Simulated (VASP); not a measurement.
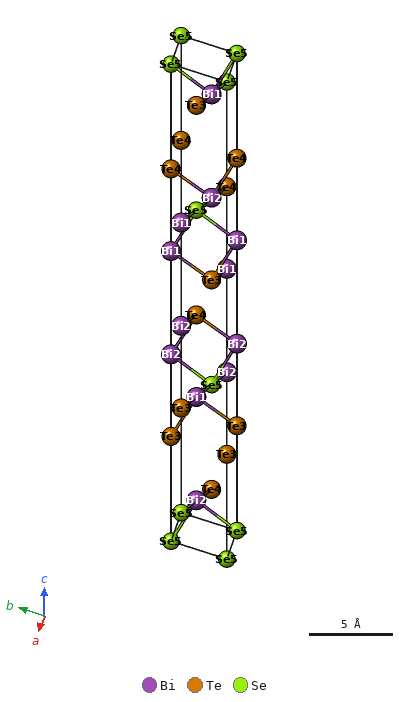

Fig. 1: The input geometry (ball-and-stick view of the cell 3 times as large as that of the calculation, set on its symmetry axes, seen at an oblique angle; atoms are numbered from 1 in the order of the input). Near neighbours in the crystal (not all of them lie inside the picture): Bi has 3 Se at 3.11 Å and 3 Te at 3.05 Å; Te has 3 Bi at 3.05 Å; Se has 6 Bi at 3.11 Å.

**Geometry relaxation, with input and output: Bi₂Te₂Se (part 1 of 2)**

- system: Bi₂Te₂Se (R-3m, 5 atoms in the cell)
- method: Kohn-Sham DFT of a periodic cell, LDA, VASP PAW LDA potentials, recommended (VASP 6.6.1)

The structure derives from a Materials Project entry. The run did not end well.

### INCAR
```
SYSTEM = Bi2Te2Se
ALGO = Normal ; EDIFF = 1E-6
EDIFFG = -0.01 ; ENCUT = 600
IBRION = 2 ; ISIF = 3
ISMEAR = 0 ; KPAR = 2
LASPH = .True. ; LCHARG = .False.
LREAL = .False. ; LWAVE = .False.
NELM = 80 ; NSW = 90
PREC = Accurate ; SIGMA = 0.03
```

### KPOINTS
```
k-points
0
Gamma
  9 9 7
  0 0 0
```

### POSCAR
```
Bi2Te2Se
1.0
    2.1609687617      1.2476358963     10.5855712543
   -2.1609687617      1.2476358963     10.5855712543
    0.0000000000     -2.4952717926     10.5855712543
Bi Te Se
2 2 1
Direct
    0.6082787600      0.6082787600      0.6082787600
    0.3917212400      0.3917212400      0.3917212400
    0.2195951300      0.2195951300      0.2195951300
    0.7804048700      0.7804048700      0.7804048700
    0.0000000000      0.0000000000      0.0000000000
```

Hardware: 2 threads of AMD EPYC (Zen 5), 128 GiB of memory available, shared host.

Command:
```bash
cat potpaw_LDA.64/Bi_d/POTCAR potpaw_LDA.64/Te/POTCAR potpaw_LDA.64/Se/POTCAR > POTCAR
mpirun -np 2 vasp_std > vasp.out
```

### OSZICAR
```
N       E                     dE             d eps       ncg     rms          rms(c)
DAV:   1     0.464779978253E+03    0.46478E+03   -0.24048E+04  8960   0.185E+03
DAV:   2     0.325280620623E+02   -0.43225E+03   -0.42197E+03  9484   0.434E+02
DAV:   3    -0.199459527860E+02   -0.52474E+02   -0.49990E+02 11668   0.159E+02
DAV:   4    -0.225185293318E+02   -0.25726E+01   -0.25481E+01 10120   0.341E+01
DAV:   5    -0.226512906928E+02   -0.13276E+00   -0.13242E+00 13072   0.804E+00    0.633E+00
DAV:   6    -0.221570353975E+02    0.49426E+00   -0.12566E+00 10360   0.633E+00    0.467E+00
DAV:   7    -0.221600039977E+02   -0.29686E-02   -0.39757E-01 13068   0.267E+00    0.145E+00
DAV:   8    -0.221527138720E+02    0.72901E-02   -0.36035E-02 11576   0.119E+00    0.528E-01
DAV:   9    -0.221526505502E+02    0.63322E-04   -0.72773E-03 10252   0.443E-01    0.743E-02
DAV:  10    -0.221525461602E+02    0.10439E-03   -0.64071E-04 12052   0.139E-01    0.450E-02
DAV:  11    -0.221525579514E+02   -0.11791E-04   -0.12102E-04  9724   0.504E-02    0.321E-02
DAV:  12    -0.221525611593E+02   -0.32079E-05   -0.21756E-05 10896   0.245E-02    0.696E-03
DAV:  13    -0.221525610563E+02    0.10301E-06   -0.84107E-07  6208   0.666E-03
   1 F= -.22152561E+02 E0= -.22152561E+02  d E =-.221526E+02
       N       E                     dE             d eps       ncg     rms          rms(c)
DAV:   1    -0.247751808057E+02   -0.26226E+01   -0.69759E+01 11052   0.921E+01    0.899E+00
DAV:   2    -0.226057174644E+02    0.21695E+01   -0.46876E+00 11036   0.280E+01    0.348E+00
DAV:   3    -0.221871862112E+02    0.41853E+00   -0.15972E+00 11060   0.146E+01    0.666E-01
DAV:   4    -0.221896889081E+02   -0.25027E-02   -0.65676E-02 10720   0.183E+00    0.501E-01
DAV:   5    -0.221903445468E+02   -0.65564E-03   -0.64833E-03 11784   0.706E-01    0.282E-01
DAV:   6    -0.221904509753E+02   -0.10643E-03   -0.13090E-03 11824   0.236E-01    0.581E-02
DAV:   7    -0.221904503705E+02    0.60477E-06   -0.72012E-05 11824   0.563E-02    0.295E-02
DAV:   8    -0.221904506085E+02   -0.23795E-06   -0.52168E-06  8904   0.166E-02
   2 F= -.22190451E+02 E0= -.22190451E+02  d E =-.378896E-01
       N       E                     dE             d eps       ncg     rms          rms(c)
DAV:   1    -0.225923615650E+02   -0.40191E+00   -0.11277E+01 11076   0.420E+01    0.330E+00
DAV:   2    -0.222872838738E+02    0.30508E+00   -0.58736E-01 10960   0.100E+01    0.137E+00
DAV:   3    -0.222188174305E+02    0.68466E-01   -0.27201E-01 11060   0.596E+00    0.242E-01
DAV:   4    -0.222191195094E+02   -0.30208E-03   -0.88592E-03 10604   0.676E-01    0.186E-01
DAV:   5    -0.222189599528E+02    0.15956E-03   -0.15097E-03 11876   0.349E-01    0.123E-01
DAV:   6    -0.222189514024E+02    0.85504E-05   -0.13681E-04 10268   0.843E-02    0.548E-02
DAV:   7    -0.222189459490E+02    0.54534E-05   -0.29503E-05 11496   0.601E-02    0.146E-02
DAV:   8    -0.222189460125E+02   -0.63536E-07   -0.41722E-06  8680   0.120E-02
   3 F= -.22218946E+02 E0= -.22218946E+02  d E =-.663850E-01
       N       E                     dE             d eps       ncg     rms          rms(c)
DAV:   1    -0.222402431261E+02   -0.21297E-01   -0.17426E+00 12384   0.927E+00    0.623E-01
DAV:   2    -0.222310889072E+02    0.91542E-02   -0.43409E-02 11252   0.209E+00    0.258E-01
DAV:   3    -0.222288518662E+02    0.22370E-02   -0.12171E-02 11404   0.118E+00    0.630E-02
DAV:   4    -0.222288630792E+02   -0.11213E-04   -0.72059E-04 12456   0.195E-01    0.369E-02
DAV:   5    -0.222288538731E+02    0.92061E-05   -0.92001E-05 10196   0.564E-02    0.290E-02
DAV:   6    -0.222288508800E+02    0.29931E-05   -0.18956E-05 12016   0.324E-02    0.224E-02
DAV:   7    -0.222288512180E+02   -0.33804E-06   -0.63741E-06  8576   0.154E-02
   4 F= -.22228851E+02 E0= -.22228851E+02  d E =-.990521E-02
       N       E                     dE             d eps       ncg     rms          rms(c)
DAV:   1    -0.222657260046E+02   -0.36875E-01   -0.48495E+00 12316   0.153E+01    0.104E+00
DAV:   2    -0.222399224972E+02    0.25804E-01   -0.12304E-01 11268   0.347E+00    0.433E-01
DAV:   3    -0.222336277834E+02    0.62947E-02   -0.34134E-02 11500   0.198E+00    0.105E-01
DAV:   4    -0.222336581457E+02   -0.30362E-04   -0.19920E-03 12360   0.324E-01    0.601E-02
DAV:   5    -0.222336324415E+02    0.25704E-04   -0.25521E-04 10240   0.962E-02    0.485E-02
DAV:   6    -0.222336258030E+02    0.66385E-05   -0.53683E-05 12492   0.528E-02    0.378E-02
DAV:   7    -0.222336270651E+02   -0.12621E-05   -0.16274E-05  9272   0.245E-02    0.108E-02
DAV:   8    -0.222336261673E+02    0.89779E-06   -0.24397E-06  6548   0.172E-02
   5 F= -.22233626E+02 E0= -.22233626E+02  d E =-.146802E-01
       N       E                     dE             d eps       ncg     rms          rms(c)
DAV:   1    -0.222348949227E+02   -0.12679E-02   -0.16011E-01 12368   0.290E+00    0.187E-01
DAV:   2    -0.222340691417E+02    0.82578E-03   -0.38948E-03 11276   0.641E-01    0.780E-02
DAV:   3    -0.222338650285E+02    0.20411E-03   -0.11254E-03 11348   0.355E-01    0.183E-02
DAV:   4    -0.222338657374E+02   -0.70889E-06   -0.65194E-05 12504   0.573E-02    0.114E-02
DAV:   5    -0.222338648482E+02    0.88921E-06   -0.79741E-06  8668   0.165E-02
   6 F= -.22233865E+02 E0= -.22233865E+02  d E =-.149188E-01
       N       E                     dE             d eps       ncg     rms          rms(c)
DAV:   1    -0.222417555124E+02   -0.78898E-02   -0.79443E-01  8960   0.498E+00    0.490E-01
DAV:   2    -0.222412240345E+02    0.53148E-03   -0.38451E-02 11008   0.170E+00    0.249E-01
DAV:   3    -0.222399836561E+02    0.12404E-02   -0.20749E-03 11644   0.343E-01    0.166E-01
DAV:   4    -0.222394479009E+02    0.53576E-03   -0.76993E-04 12076   0.315E-01    0.285E-02
DAV:   5    -0.222394514123E+02   -0.35115E-05   -0.25506E-04 12324   0.138E-01    0.207E-02
```

### Parts of OUTCAR
```
SYSTEM = Bi2Te2Se
   EDIFF = 1E-6
   EDIFFG = -0.01
   ENCUT = 600
   IBRION = 2
   ISIF = 3
   ISMEAR = 0
   LASPH = .True.
   LREAL = .False.
   NELM = 80
   NSW = 90
   PREC = Accurate

 ion  position               nearest neighbor table
   1  0.608  0.608  0.608-   3 3.05   3 3.05   3 3.05   5 3.11   5 3.11   5 3.11
   2  0.392  0.392  0.392-   4 3.05   4 3.05   4 3.05   5 3.11   5 3.11   5 3.11
   3  0.220  0.220  0.220-   1 3.05   1 3.05   1 3.05
   4  0.780  0.780  0.780-   2 3.05   2 3.05   2 3.05
   5  0.000  0.000  0.000-   1 3.11   1 3.11   2 3.11   2 3.11   1 3.11   2 3.11

  LATTYP: Found a trigonal (rhomboedric) cell.
 ALAT       =    10.8756930859
 COS(alpha) =     0.9210389187

  Lattice vectors:

 A1 = (   2.1609687617,   1.2476358963,  10.5855712543)
 A2 = (  -2.1609687617,   1.2476358963,  10.5855712543)
 A3 = (   0.0000000000,  -2.4952717926,  10.5855712543)

Analysis of symmetry for initial positions (statically):
=====================================================================
 Subroutine PRICEL returns:
 Original cell was already a primitive cell.

 Routine SETGRP: Setting up the symmetry group for a
 trigonal (rhombohedral) supercell.

 Subroutine GETGRP returns: Found 12 space group operations
 (whereof 12 operations were pure point group operations)
 out of a pool of 12 trial point group operations.

The static configuration has the point symmetry D_3d.

Analysis of symmetry for dynamics (positions and initial velocities):
=====================================================================
 Subroutine PRICEL returns:
 Original cell was already a primitive cell.

 Routine SETGRP: Setting up the symmetry group for a
 trigonal (rhombohedral) supercell.

 Subroutine GETGRP returns: Found 12 space group operations
 (whereof 12 operations were pure point group operations)
 out of a pool of 12 trial point group operations.

The dynamic configuration has the point symmetry D_3d.

 Subroutine INISYM returns: Found 12 space group operations
 (whereof 12 operations are pure point group operations),
 and found     1 'primitive' translations

----------------------------------------------------------------------------------------

                                     Primitive cell

  volume of cell :     171.2387

  direct lattice vectors                    reciprocal lattice vectors
     2.160968762  1.247635896 10.585571254     0.231377708  0.133585982  0.031489404
    -2.160968762  1.247635896 10.585571254    -0.231377708  0.133585982  0.031489404
     0.000000000 -2.495271793 10.585571254     0.000000000 -0.267171964  0.031489404

  length of vectors
    10.875693086 10.875693086 10.875693086     0.269021265  0.269021265  0.269021265

  position of ions in fractional coordinates (direct lattice)
     0.608278760  0.608278760  0.608278760
     0.391721240  0.391721240  0.391721240
     0.219595130  0.219595130  0.219595130
     0.780404870  0.780404870  0.780404870
     0.000000000  0.000000000  0.000000000

  ion indices of the primitive-cell ions
   primitive index   ion index
                 1           1
                 2           2
                 3           3
                 4           4
                 5           5

----------------------------------------------------------------------------------------

 KPOINTS: k-points

Automatic generation of k-mesh.
 Grid dimensions read from file:
 generate k-points for:    9    9    7

 Generating k-lattice:

  Cartesian coordinates                     Fractional coordinates (reciprocal lattice)
     0.025708634  0.014842887  0.003498823     0.111111111  0.000000000  0.000000000
    -0.025708634  0.014842887  0.003498823     0.000000000  0.111111111  0.000000000
     0.000000000 -0.038167423  0.004498486     0.000000000  0.000000000  0.142857143

  Length of vectors
     0.029891252  0.029891252  0.038431609

  Shift w.r.t. Gamma in fractional coordinates (k-lattice)
     0.000000000  0.000000000  0.000000000

 -----------------------------------------------------------------------------
|                                                                             |
|           W    W    AA    RRRRR   N    N  II  N    N   GGGG   !!!           |
|           W    W   A  A   R    R  NN   N  II  NN   N  G    G  !!!           |
|           W    W  A    A  R    R  N N  N  II  N N  N  G       !!!           |
|           W WW W  AAAAAA  RRRRR   N  N N  II  N  N N  G  GGG   !            |
|           WW  WW  A    A  R   R   N   NN  II  N   NN  G    G                |
|           W    W  A    A  R    R  N    N  II  N    N   GGGG   !!!           |
|                                                                             |
|     Your reciprocal lattice and k-lattice belong to different lattice       |
|     classes:                                                                |
|                                                                             |
|        The reciprocal lattice is rhombohedral (trigonal),                   |
|        whereas your k-lattice is base-centered monoclinic.                  |
|                                                                             |
|     Results are often still useful ...                                      |
|                                                                             |
 -----------------------------------------------------------------------------

 WARNING: IBZKPT: internal override: KBLOWUP is changed to .FALSE.
      ... skipping the blow-up phase ...

 Subroutine IBZKPT returns following result:
 ===========================================

 Found    160 irreducible k-points:

 Following reciprocal coordinates:
            Coordinates               Weight
  0.000000  0.000000  0.000000      1.000000
  0.111111 -0.000000  0.000000      4.000000
  0.222222 -0.000000 -0.000000      4.000000
  0.333333 -0.000000 -0.000000      4.000000
  0.444444 -0.000000 -0.000000      4.000000
  0.111111  0.111111  0.000000      2.000000
  0.222222  0.111111 -0.000000      4.000000
  0.333333  0.111111 -0.000000      4.000000
  0.444444  0.111111 -0.000000      4.000000
 -0.444444  0.111111 -0.000000      4.000000
 -0.333333  0.111111  0.000000      4.000000
 -0.222222  0.111111  0.000000      4.000000
 -0.111111  0.111111  0.000000      2.000000
  0.222222  0.222222 -0.000000      2.000000
  0.333333  0.222222 -0.000000      4.000000
  0.444444  0.222222 -0.000000      4.000000
 -0.444444  0.222222  0.000000      4.000000
 -0.333333  0.222222  0.000000      4.000000
 -0.222222  0.222222  0.000000      2.000000
  0.333333  0.333333 -0.000000      2.000000
  0.444444  0.333333  0.000000      4.000000
 -0.444444  0.333333 -0.000000      4.000000
 -0.333333  0.333333  0.000000      2.000000
  0.444444  0.444444 -0.000000      2.000000
 [... further k-points ...]
   k-points           NKPTS =    160   k-points in BZ     NKDIM =    160   number of bands    NBANDS=     28
   number of dos      NEDOS =    301   number of ions     NIONS =      5
   total plane-waves  NPLWV = 729000
   dimension x,y,z NGX =    90 NGY =   90 NGZ =   90
   dimension x,y,z NGXF=   180 NGYF=  180 NGZF=  180
   ions per type =               2   2   1
   NGX,Y,Z   is equivalent  to a cutoff of  13.76, 13.76, 13.76 a.u.
   NGXF,Y,Z  is equivalent  to a cutoff of  27.51, 27.51, 27.51 a.u.
 SYSTEM =  Bi2Te2Se
   PREC   = accura    normal or accurate (medium, high low for compatibility)
   ISTART =      0    job   : 0-new  1-cont  2-samecut
   ICHARG =      2    charge: 1-file 2-atom 10-const
   ISPIN  =      1    spin polarized calculation?
   LNONCOLLINEAR =      F non collinear calculations
   LSORBIT =      F    spin-orbit coupling
   LASPH  =      T    aspherical Exc in radial PAW
   ENCUT  =  600.0 eV  44.10 Ry    6.64 a.u.  21.72 21.72 21.72*2*pi/ulx,y,z
   NELM   =     80;   NELMIN=  2; NELMDL= -5     # of ELM steps
   EDIFF  = 0.1E-05   stopping-criterion for ELM
   LREAL  =      F    real-space projection
   EDIFFG = -.1E-01   stopping-criterion for IOM
   NSW    =     90    number of steps for IOM
   IBRION =      2    ionic relax: 0-MD 1-quasi-New 2-CG
   NFREE  =      1    steps in history (QN), initial steepest desc. (CG)
   ISIF   =      3    stress and relaxation
   ISYM   =      2    0-nonsym 1-usesym 2-fastsym
   POTIM  = 0.5000    time-step for ionic-motion
   TEBEG  =    0.0;   TEEND  =   0.0 temperature during run
   PSTRESS=    0.0 pullay stress
   NELECT =      48.0000    total number of electrons
   NUPDOWN=      -1.0000    fix difference up-down
   EMIN   =  10.00;   EMAX   =-10.00  energy-range for DOS
   EFERMI =   0.00;   METHOD = LEGACY
   ISMEAR =     0;   SIGMA  =   0.03  broadening in eV -4-tet -1-fermi 0-gaus
   EFERMI_NEDOS =   21; number of points for ismear=-14 and -15
   IALGO  =     38    algorithm
   IMIX   =      4    mixing-type and parameters
     AMIX     =   0.40;   BMIX     =  1.00
     AMIX_MAG =   1.60;   BMIX_MAG =  1.00
  volume/ion in A,a.u.               =      34.25       231.12
  Fermi-wavevector in a.u.,A,eV,Ry     =   1.071407  2.024666 15.618313  1.147914
  Thomas-Fermi vector in A             =   2.207147
   LORBIT       =      0    0 simple, 1 ext, 2 COOP (PROOUT), +10 PAW based schemes
   GGA     = CA    functional components
   LHFCALC =     F    Hartree Fock is set to
   AEXX    =    0.0000 exact exchange contribution
   IVDW    =     0    specifies the selected vdW correction
   LEPSILON=     F    determine dielectric tensor
   LRPA    =     F    only Hartree local field effects (RPA)
 conjugate gradient relaxation of ions
 non-spin polarized calculation
 Gauss-broadening in eV      SIGMA  =   0.03
  energy-cutoff  :      600.00
  volume of cell :      171.24
 maximum number of plane-waves:      5759
 NGX is ok and might be reduce to    90
   NGX = 43   NGY = 43   NGZ = 43

--------------------------------------- Ionic step        1  -------------------------------------------

 number of electron      47.9999999 magnetization

 Free energy of the ion-electron system (eV)
  ---------------------------------------------------
  ext. energy  EPLUGINS =         0.00000000
  ---------------------------------------------------
  free energy    TOTEN  =       -22.15256106 eV

  energy without entropy =      -22.15256106  energy(sigma->0) =      -22.15256106

------------------------ aborting loop because EDIFF is reached ----------------------------------------

  FORCE on cell =-STRESS in cart. coord.  units (eV):
  Direction    XX          YY          ZZ          XY          YZ          ZX
  --------------------------------------------------------------------------------------
  -------------------------------------------------------------------------------------
  Total       -2.6426609     -2.6426609     -2.7741307      0.0000000      0.0000000      0.0000000
  in kB      -24.7257873    -24.7257873    -25.9558709      0.0000000      0.0000000      0.0000000
  external PRESSURE =     -25.1358151 kB  Pullay stress =       0.0000000 kB

 VOLUME and BASIS-vectors are now :
 -----------------------------------------------------------------------------
  energy-cutoff  :      600.00
  volume of cell :      171.24
      direct lattice vectors                 reciprocal lattice vectors
     2.160968762  1.247635896 10.585571254     0.231377708  0.133585982  0.031489404
    -2.160968762  1.247635896 10.585571254    -0.231377708  0.133585982  0.031489404
     0.000000000 -2.495271793 10.585571254     0.000000000 -0.267171964  0.031489404

 POSITION                                       TOTAL-FORCE (eV/Angst)
```

Run time: the LDA cell relaxation behind this (5 atoms in its input) was stopped at its time limit after 2.5 h of wall time on 2 MPI ranks of AMD EPYC 9R45 (Zen 5). The machine was shared with other jobs, which can slow a run.
